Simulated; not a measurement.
Consider GaAs (interface cell).

The calculation's input:

```
crystal:
  lattice:
    - [4.062600386, 0.0, 0.0]
    - [-2.031300193, 3.5183151397, 0.0]
    - [0.0, 0.0, 39.8051918985]
  atoms:
    - { symbol: As, position: [0.6666666667, 0.3333333333, 0.0521666667] }
    - { symbol: Ga, position: [0.3333333333, 0.6666666667, 0.0313333333] }
    - { symbol: Ga, position: [0.6666666667, 0.3333333333, 0.1146666667] }
    - { symbol: As, position: [0.0, 0.0, 0.1355] }
    - { symbol: Ga, position: [0.0, 1.0, 0.198] }
    - { symbol: As, position: [0.6666666667, 0.3333333333, 0.3021666667] }
    - { symbol: As, position: [0.3333333333, 0.6666666667, 0.2188333333] }
    - { symbol: Ga, position: [0.3333333333, 0.6666666667, 0.2813333333] }
    - { symbol: Ga, position: [0.6666666667, 0.3333333333, 0.3646666667] }
    - { symbol: As, position: [0.0, 0.0, 0.3855] }
    - { symbol: Ga, position: [0.0, 1.0, 0.448] }
    - { symbol: As, position: [0.3333333333, 0.6666666667, 0.4688333333] }
    - { symbol: Ga, position: [0.6666666667, 0.3333333333, 0.9478333333] }
    - { symbol: As, position: [0.3333333333, 0.6666666667, 0.9686666667] }
    - { symbol: As, position: [0.6666666667, 0.3333333333, 0.8853333333] }
    - { symbol: Ga, position: [0.0, 0.0, 0.8645] }
    - { symbol: As, position: [0.0, 1.0, 0.802] }
    - { symbol: Ga, position: [0.6666666667, 0.3333333333, 0.6978333333] }
    - { symbol: Ga, position: [0.3333333333, 0.6666666667, 0.7811666667] }
    - { symbol: As, position: [0.3333333333, 0.6666666667, 0.7186666667] }
    - { symbol: As, position: [0.6666666667, 0.3333333333, 0.6353333333] }
    - { symbol: Ga, position: [0.0, 0.0, 0.6145] }
    - { symbol: As, position: [0.0, 1.0, 0.552] }
    - { symbol: Ga, position: [0.3333333333, 0.6666666667, 0.5311666667] }
basis:
  ecutwfc: 420
kpoints:
  mp_grid: { grid: [12, 12, 1] }
hamiltonian:
  xc: pbe
scf:
  occupations: { method: gaussian, width: 0.05 }
output:
  forces: true
  stress: true
  eigenvalues: true
  populations: true
  write_density: true
  write_potential: true
  elf: true
  volumetric_format: npy
relax:
  adjacent_minimum: "off"
  f_tol: 0.02
  max_steps: 60
  cell: { fix: [a, b, alpha, beta, gamma], stress_tol: 0.1 }
```

Run with:

```sh
dft run input.yaml --threads 2 --pin off --max-ram 5120MiB --backend cpu --events-out ev --progress --plain --runs-dir out
```

The fields are those of the relaxed geometry.

The calculation used DFT PBE, scalar-relativistic, plane waves, PAW.

> What can the converged valence pseudo-density and electron localisation function tell about the bonding?

Ga–As (2.50 Å): ρ is about 0.47 e/Å³ halfway; the ELF peaks at about 0.80 between the atoms; localised, covalent bonding.

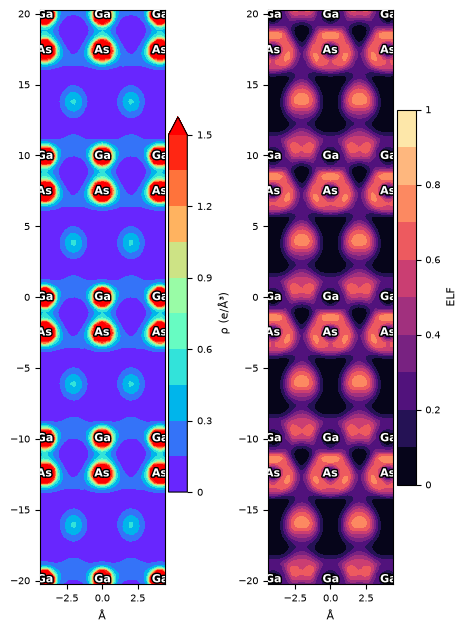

Computed valence pseudo-density and electron localisation function on the (100) plane of the calculation cell, in this order. 

In a PAW calculation such maps are meaningful between the atoms, not at the nuclei.
